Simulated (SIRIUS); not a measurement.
**TiSe2: 7 runs along one coordinate**

System: TiSe2 (3 atoms in the cell).
Method: Kohn-Sham DFT of a periodic cell, PBEsol, dojo-sr-pbesol-0.4.1-standard, no spin polarisation (SIRIUS 7.12.0).

The 7 runs differ only in the geometry, by an even scaling of the cell at fixed fractional positions. The structure derives from an entry of the Crystallography Open Database.

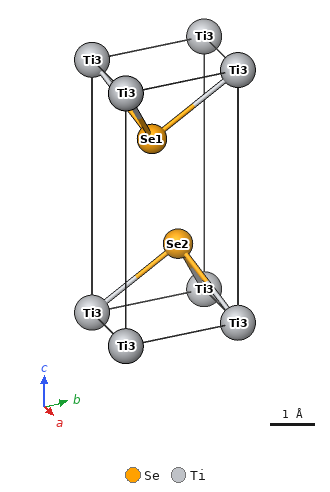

Figure 1. The structure of run 4 (ball-and-stick view of the cell of the calculation, seen slightly off an axis; atoms are numbered from 1 in the order of the input). An atom can appear more than once, as a periodic image.

### Input of run 4
```
{
  "control": {
    "processing_unit": "cpu",
    "verbosity": 2,
    "num_bands_to_print": 32,
    "print_forces": true,
    "print_stress": true
  },
  "parameters": {
    "electronic_structure_method": "pseudopotential",
    "xc_functionals": ["XC_GGA_X_PBE_SOL", "XC_GGA_C_PBE_SOL"],
    "gk_cutoff": 9.3,
    "pw_cutoff": 18.6,
    "ngridk": [9, 9, 5],
    "shiftk": [0, 0, 0],
    "smearing": "fermi_dirac",
    "smearing_width": 0.0018374661,
    "num_bands": 32,
    "num_mag_dims": 0,
    "num_dft_iter": 100,
    "energy_tol": 1e-08,
    "density_tol": 1e-06
  },
  "iterative_solver": {
    "type": "davidson",
    "min_tolerance": 1e-10
  },
  "mixer": {
    "type": "anderson",
    "beta": 0.7,
    "max_history": 8
  },
  "settings": {
    "tol_ne": 1e-10,
    "pseudo_grid_cutoff": 6.5
  },
  "unit_cell": {
    "lattice_vectors": [
      [1.0, 0.0, 0.0],
      [-0.5, 0.86602540379, 0.0],
      [0.0, 0.0, 1.697963800905]
    ],
    "lattice_vectors_scale": 6.6820715767,
    "atom_coordinate_units": "lattice",
    "atom_types": ["Se", "Ti"],
    "atom_files": {
      "Se": "Se.json",
      "Ti": "Ti.json"
    },
    "atoms": {
      "Se": [
        [0.6666666667, 0.3333333333, 0.7448],
        [0.3333333333, 0.6666666667, 0.2552]
      ],
      "Ti": [
        [0.0, 0.0, 0.0]
      ]
    }
  }
}
```

Command:
```bash
upf_to_json Se.upf
upf_to_json Ti.upf
OMP_NUM_THREADS=4 sirius.scf --input=sirius.json --output=out.json --task=0
```

Lattice vectors (Å) and fractional positions of run 4:
```
   3.536000    0.000000    0.000000
  -1.768000    3.062266    0.000000
   0.000000    0.000000    6.004000
Se  0.666667  0.333333  0.744800
Se  0.333333  0.666667  0.255200
Ti  0.000000  0.000000  0.000000
```

Run 5 has the same physical settings and fractional positions; its lattice vectors (Å) are:
```
   3.559418    0.000000    0.000000
  -1.779709    3.082546    0.000000
   0.000000    0.000000    6.043763
```

### Results, with one run withheld

| run | volume per atom (Å³) | free energy per atom, from the lowest run given (meV) | pressure (GPa) |
| --- | --- | --- | --- |
| 1 | 20.371 | 6.41 | 3.18 |
| 2 | 20.804 | 0.58 | 1.14 |
| 3 | 21.237 | 0.00 | −0.70 |
| 4 | 21.671 | 4.13 | −2.35 |
| 5 | 22.104 | ? | ? |
| 6 | 22.538 | 24.71 | −5.18 |
| 7 | 22.971 | 40.35 | −6.38 |

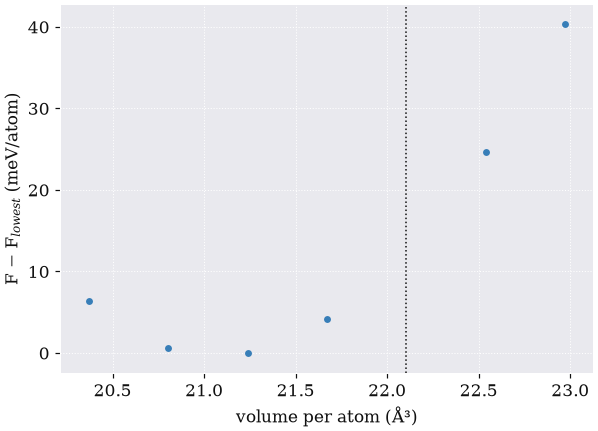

Figure 2. Free energy per atom of the runs given; the dotted line marks run 5.

Fit the runs given and predict run 5.

A cubic polynomial in V^(−2/3) (the Birch–Murnaghan form), fitted to the 6 runs given, misses them by at most 0.01 meV per atom. With x = V^(−2/3) − 0.12907 Å⁻², it reads F = 2.7162 − 3054.8 x + 7.5735e+05 x² + 3.285e+05 x³ (meV per atom). At run 5 it gives 12.50 meV per atom, and the run itself gives 12.52. The slope of the fit gives a pressure −dF/dV of −3.83 GPa there, and the run prints −3.84 GPa. The fit has its minimum at 21.070 Å³ per atom, where V d²F/dV² gives 88.2 GPa. Cell shape and fractional positions are held, so this is the stiffness under even scaling; the relaxed bulk modulus wasn't computed and can be far lower in a crystal of layers, chains or molecules like this one.

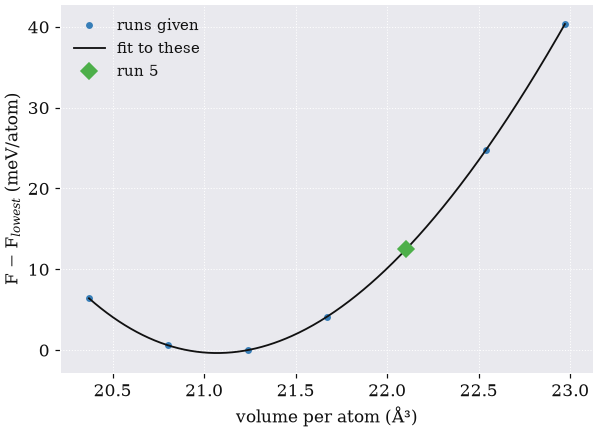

Figure 3. The fit and the withheld run.

### Some lines of the output (run 5)
```
[...]
[find] Free energy (E-TS)             :    -301.64422751 (Ha),    -603.28845502 (Ry)
[find] Efermi                         :       0.35446693
[find] Total energy                   :    -301.64398615 (Ha),    -603.28797230 (Ry)
[find] Free energy (E-TS)             :    -301.64422755 (Ha),    -603.28845510 (Ry)
[find] Efermi                         :       0.35447056
[find] Total energy                   :    -301.64398617 (Ha),    -603.28797233 (Ry)
[find] Free energy (E-TS)             :    -301.64422757 (Ha),    -603.28845513 (Ry)
[find] Efermi                         :       0.35447392
[find] Total energy                   :    -301.64398617 (Ha),    -603.28797234 (Ry)
[find] Free energy (E-TS)             :    -301.64422757 (Ha),    -603.28845514 (Ry)
[find] Efermi                         :       0.35447381
[find] Efermi                         :       0.35447394
[find] Efermi                         :       0.35447406
[find] Efermi                         :       0.35447432
```

Cost: 7 timed runs behind this (PBEsol single point; inputs of 3 atoms) took 42 to 56 s of wall time each (median 48 s), on 4 threads of Intel Xeon 6975P-C (Granite Rapids). The hosts were shared with other jobs, which can slow a run.
